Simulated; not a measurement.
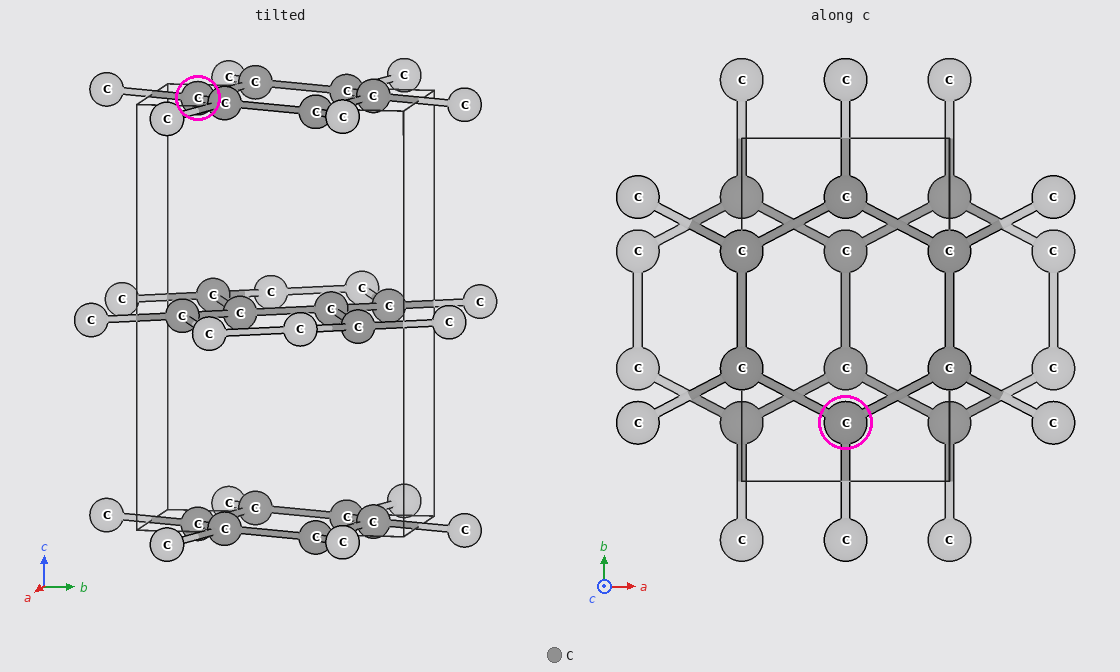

Ball-and-stick drawing of the structure, looking slightly off an axis and along the c axis. The parallelepiped is the drawn cell (a repeat of the simulation cell). Every bond is drawn to its end, so some atoms lie outside the box, in fainter colours.

Unit-cell dimensions: a = 2.66 Å, b = 4.38 Å, c = 6.93 Å, α = 90.00°, β = 90.00°, γ = 90.00°.

Pairs joined by sticks: C–C up to 1.76 Å (cut-off distances).

**How many atoms count towards one cell?**

8 (carbon), counting shared atoms by their share.

**What element is marked by the ring, and how is it coordinated?**

It is a carbon atom, bonded to three C in a trigonal planar arrangement at about 1.5 Å.

**Does the bonding give isolated units, chains, sheets or a framework?**

The contacts within bonding distance build C layers parallel to (001).

Starting structure: a structure listed in the Materials Project. The cell was then strained or its atoms displaced on purpose. It was run through an electronic-structure code as a DFT input.

At this level of theory the cell isn't at rest (stretched, at -34 GPa and force components up to 1.8 eV/Å), so its distances can differ from those at equilibrium, the more so the softer the solid.

The PBEsol single point behind this (4 atoms in its input) took 33 s of wall time on one thread (processor not recorded). The program was a development build.
